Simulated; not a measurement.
TiCo: several calculations on one system

## 1. Relaxation

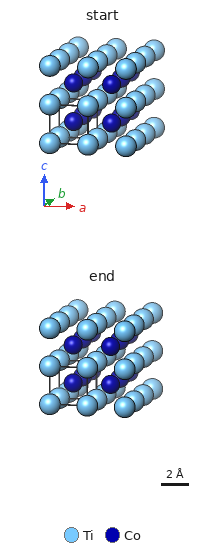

The structure of a crystal of TiCo (set up in Pm-3m) (coarse preliminary run) before (top) and after (bottom) a relaxation, at one scale.

A spheres-only model of the cell of the calculation, repeated 2 × 3 × 2 with one cell outlined, seen slightly off an axis.

Theory: DFT PBEsol, scalar-relativistic, plane waves, PAW. Set-up: plane-wave cutoff 420 eV; k-point mesh 6 × 6 × 6; occupations gaussian; smearing width 0.1 eV; collinear spin; cell and atoms relaxed; force threshold 0.05 eV/Å; at most 80 steps.

Describe what moved and what it gained.

The atoms keep their places relative to the cell (all moves are under 0.005 Å). The volume changes by −5.2 %, with a = b = c 2.986 → 2.934 Å (−1.8 %). Some distances before and after: Ti–Ti 2.986 → 2.934 Å, Co–Ti 2.586 → 2.541 Å. The space group stays Pm-3m (No. 221). Over 1 accepted move (2 points after the start) the energy falls by 40.3 meV per cell of the calculation. All forces vanish by symmetry, so only the cell relaxes. Pressure: −9.10 GPa at the start and 0.18 GPa at the end. At 1 point the geometry stayed and the basis and grid were re-selected for the new cell (energy shift of 0.6 meV per cell of the calculation at most each time).

## 2. Relaxation

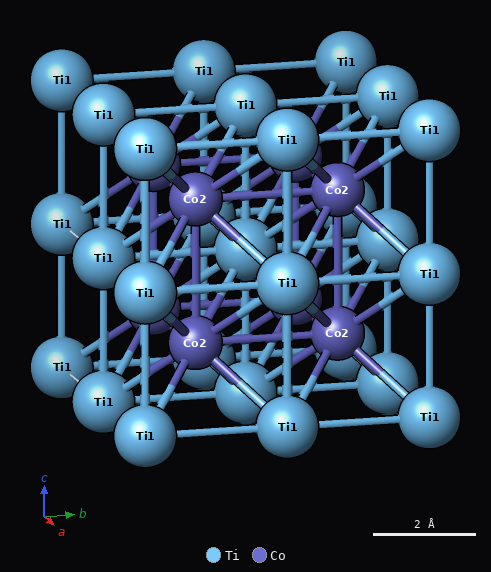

Starting structure of solid TiCo (set up in P4/mmm). A ball-and-stick model of the cell of the calculation, repeated 2 × 2 × 2 with one cell outlined, seen slightly off an axis.

Case: uniaxial strain along a of +3.0 %; b, c and atoms relaxed.

All numbers below come from DFT PBEsol, scalar-relativistic, plane waves, PAW.

Input file:
```yaml
crystal:
  lattice:
    - [3.0266548674, 0.0, 0.0]
    - [0.0, 2.9164611222, 0.0]
    - [0.0, 0.0, 2.9164611222]
  atoms:
    - { symbol: Ti, position: [0.0, 0.0, 0.0] }
    - { symbol: Co, position: [0.5, 0.5, 0.5], spin: 0.75 }
basis:
  ecutwfc: 420
kpoints:
  mp_grid: { grid: [18, 18, 18] }
hamiltonian:
  xc: pbesol
scf:
  occupations: { method: gaussian, width: 0.1 }
output:
  forces: true
  stress: true
  eigenvalues: true
  populations: true
magnetization:
  spin_polarized: true
relax:
  adjacent_minimum: "off"
  f_tol: 0.008
  max_steps: 40
  cell: { stress_tol: 0.015, fix: [a, angles] }
```

Launched with:
```bash
dft run input.yaml --threads 1 --pin off --max-ram 2560MiB --backend cpu --events-out ev --progress --plain --runs-dir out
```

> Where does the relaxation end?

The energy falls by 0.7 meV per atom in 3 accepted moves (4 points after the start). All forces vanish by symmetry, so only the cell relaxes. The pressure goes from −2.56 to −0.88 GPa. At 1 point the geometry stayed and the basis and grid were re-selected for the new cell (energy shift of 0.1 meV per atom at most each time). No atom moves by more than 0.005 Å relative to the cell. Cell: a unchanged at 3.027 Å, b = c 2.916 → 2.901 Å (−0.5 %). Volume −1.0 %. Some distances before and after: Ti1–Ti1 2.916 → 2.901 Å, Co2–Co2 2.916 → 2.901 Å, Ti1–Co2 2.558 → 2.549 Å. Cost: 3.2 min on 1 thread of Arm Neoverse V2, with other jobs on the host, peak memory 0.72 GiB.

## 3. A change

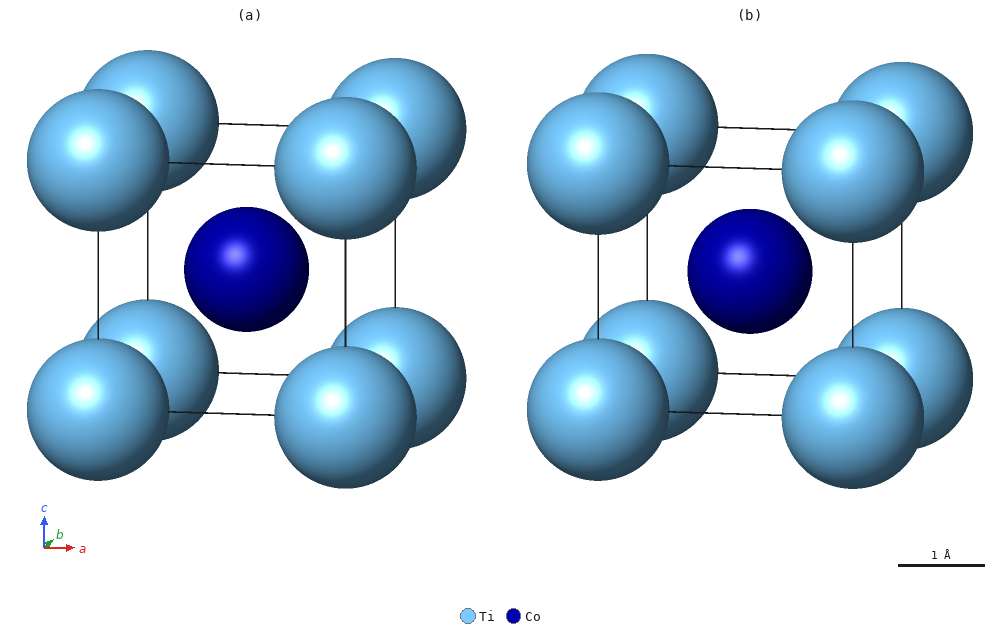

Left: solid TiCo (set up in Pm-3m). Right: the same structure after one change, at the same scale. The picture is a spheres-only view of the cell of the calculation, seen slightly off an axis.

The calculation used DFT PBEsol, scalar-relativistic, plane waves, PAW. Settings: plane-wave cutoff 420 eV; k-point mesh 18 × 18 × 18; occupations gaussian; smearing width 0.1 eV; collinear spin.

Which change leads from the left to the right?

Uniaxial strain along a, +3.0 %, is applied. The b and c axes and the atoms are relaxed.

And its effect?

The energy rises by 4.0 meV per atom. Pressure: 0.5 GPa before, −0.9 GPa after. The principal stresses (compression positive) are −2.6 GPa along a and none across it. The absolute magnetisation per cell goes from 0.85 to 0.71 μB (net moment 0.74 and 0.59 μB). The drawn cell changes as follows: a 2.938 → 3.027 Å (+3.0 %), b = c 2.938 → 2.901 Å (−1.3 %); the volume changes by +0.4 %. The atoms keep their places relative to the cell (all moves are under 0.005 Å). Some distances before and after: Ti–Ti 2.938 → 2.901 to 3.027 Å, Co–Co 2.938 → 2.901 to 3.027 Å, Co–Ti 2.545 → 2.549 Å. The space group (tolerance 0.01 Å) goes from Pm-3m (No. 221) to P4/mmm (No. 123).

## 4. Series

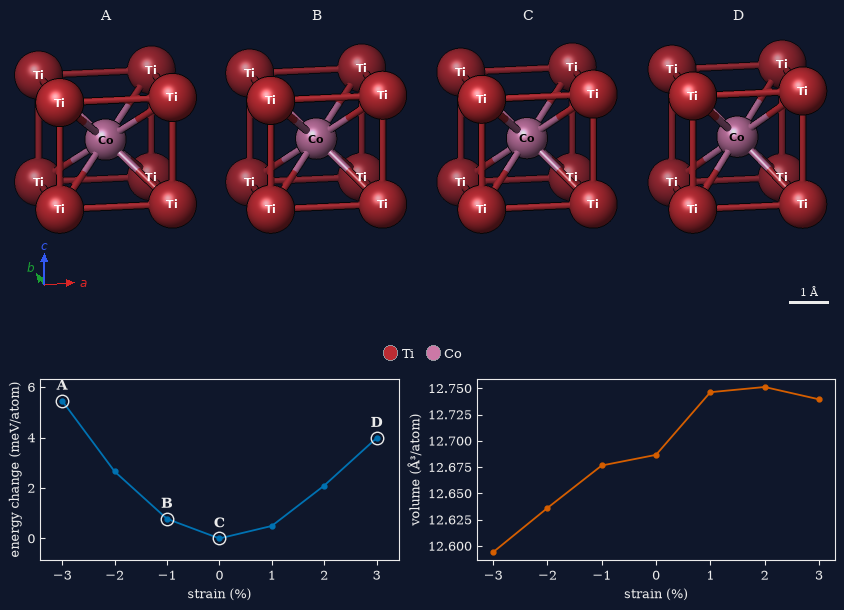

Members of a series of calculations on crystalline TiCo (set up in Pm-3m), marked on the first curve. Style: ball-and-stick. Shown: the cell of the calculation, reduced to other axes, slightly off an axis. Lengths and directions refer to the drawn axes.

Computed with DFT PBEsol, scalar-relativistic, plane waves, PAW. Settings: plane-wave cutoff 420 eV; k-point mesh 18 × 18 × 18; occupations gaussian; smearing width 0.1 eV; collinear spin.

Question: Describe the series.

Answer: Uniaxial strain along a; b, c and atoms relaxed. A (strain −3.0 %): energy change 5.5 meV/atom, volume 12.59 Å³ per atom. B (strain −1.0 %): energy change 0.8 meV/atom, volume 12.68 Å³ per atom. C (strain 0.0 %): energy change 0.0 meV/atom, volume 12.69 Å³ per atom. D (strain 3.0 %): energy change 4.0 meV/atom, volume 12.74 Å³ per atom. The rest compares A with D. The drawn cell changes as follows: a = b 2.973 → 2.901 Å (−2.4 %), c 2.850 → 3.027 Å (+6.2 %); the volume changes by +1.2 %. Some distances before and after: Ti–Ti 2.850 → 3.027 Å, Co–Co 2.850 → 3.027 Å, Ti–Ti 2.973 → 2.901 Å.
